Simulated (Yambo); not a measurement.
System: CsCl-type KCl, space group Pm-3m (No. 221), 2 atoms in the cell; cubic a = 3.839 Å. Starting point: LDA, PseudoDojo 0.4.1 SR LDA standard, no spin polarisation, no spin-orbit coupling, 4×4×4 k mesh, 980 eV cutoff, fixed occupations (Yambo). Many-body step: HF with cutoff of exchange and Vxc 72 Ry.

In LDA the smallest gap over these k points is 4.36 eV, with direct gaps of 4.58 eV at Γ, 5.81 eV at M and 7.52 eV at X.

> What does HF give?

Over the k points that were corrected, the smallest gap goes from 4.36 eV in LDA (M to Γ) to 13.33 eV in HF (M to Γ), a change of +8.97 eV (+205 %). Counted from the valence top, the lowest empty level moves by +8.97 eV at Γ, +9.29 eV at M and +9.24 eV at X; over the 10 points that were corrected the shifts run from +8.97 to +9.52 eV: a spread of 0.55 eV on a mean of 9.28 eV, so one scissor shift describes this level well. Only two empty levels a point were corrected, so a higher one could drop under them. The top filled level also moves against the valence top, by −0.25 eV at R.

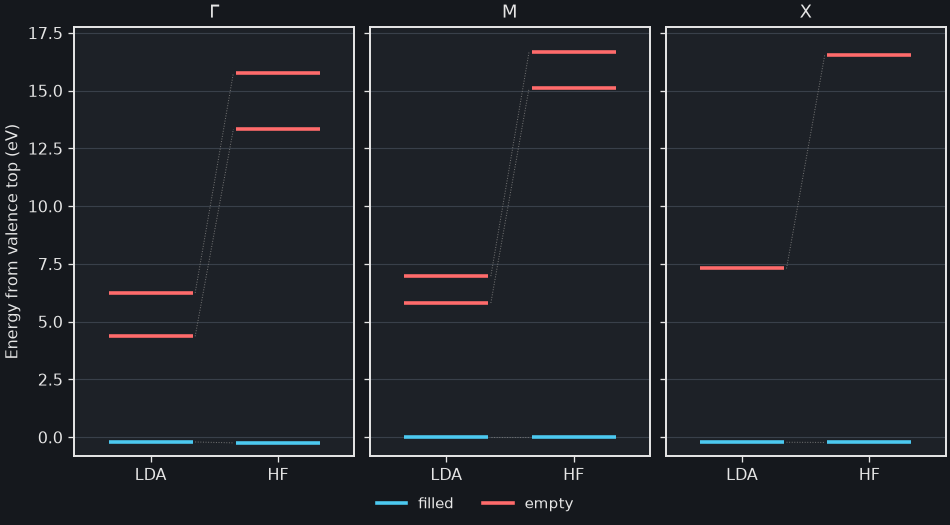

Levels at Γ, M and X in LDA and in HF, each set counted from its own valence top. Only the states that were corrected are drawn, so degenerate partners can be missing.

```
k point  LDA direct gap (eV)  HF direct gap (eV)
      Γ                 4.58               13.58
      M                 5.81               15.10
      X                 7.52               16.77
```

Hartree-Fock has no screening and overstates gaps by far. The k mesh is thin for exact exchange. The usual form of KCl is rocksalt.

Time and hardware: the Yambo run behind this (2 atoms in its input) needed 2.2 s (wall time) on one thread of Intel Xeon 6975P-C (Granite Rapids). The host was shared with other jobs. The ground-state run before it isn't counted.
